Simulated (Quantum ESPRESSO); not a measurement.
System: CoSi (space group P2_13).

Computed with Quantum ESPRESSO 7.5: plane-wave DFT, collinear spins; energies at scaled volumes of the given cell, shape and fractions fixed, counted from the fit's minimum, third-order Birch-Murnaghan fit. All runs: collinear spin.

- k mesh: 3×3×3
- occupations: Fermi–Dirac
- smearing width: 0.05 eV
- potentials: PseudoDojo 0.4.1 SR PBE standard
- wave cutoff: 1306 eV
- density cutoff: 5225 eV

What does the calculation give for the energy against volume, with one curve for each functional? The cases: SOGGA; PBE.

The fitted equilibrium volumes, smallest first, are SOGGA 10.533, PBE 10.918 Å³/atom. The fitted bulk moduli, smallest first, are PBE 222.7, SOGGA 251.4 GPa.

SOGGA:
```
volume (Å³/atom)  energy (meV/atom)
           10.27               5.36
           10.49               0.14
           10.71               2.21
           10.93              10.78
           11.14              25.15
           11.36              44.69
           11.58              68.85
```

PBE:
```
volume (Å³/atom)  energy (meV/atom)
           10.27              29.84
           10.49              12.59
           10.71               2.91
           10.93               0.00
           11.14               3.16
           11.36              11.74
           11.58              25.17
```

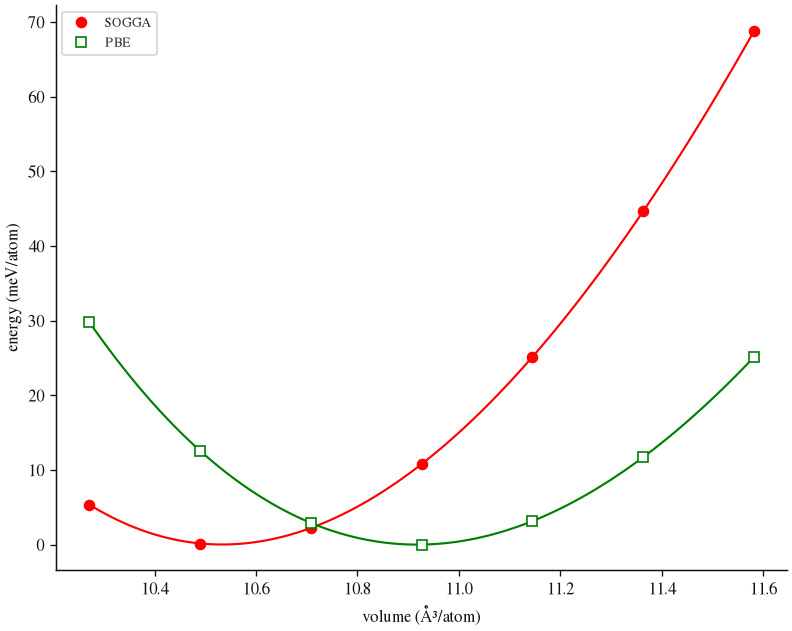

Keep in mind: coarse k mesh; potentials made for another functional (SOGGA); sogga exchange with the correlation of pbe (SOGGA); the atomic fractions, and in a volume scan the shape, are frozen while scaling, which makes layered, chain and framework solids too stiff.

Wall time of the runs with 8 atoms in the input: PBE single point (7 runs), 1.8 to 2.3 min each; SOGGA single point (7 runs), 1.9 to 2.4 min each; PBE equation of state, 14 min; SOGGA equation of state, 15 min. They ran on one thread of Arm Neoverse V1 or Arm Neoverse V2. Launch command: `OMP_NUM_THREADS=1 pw.x -in pw.in > pw.out`. Each time covers all that its run computed. The hosts were shared with other jobs.
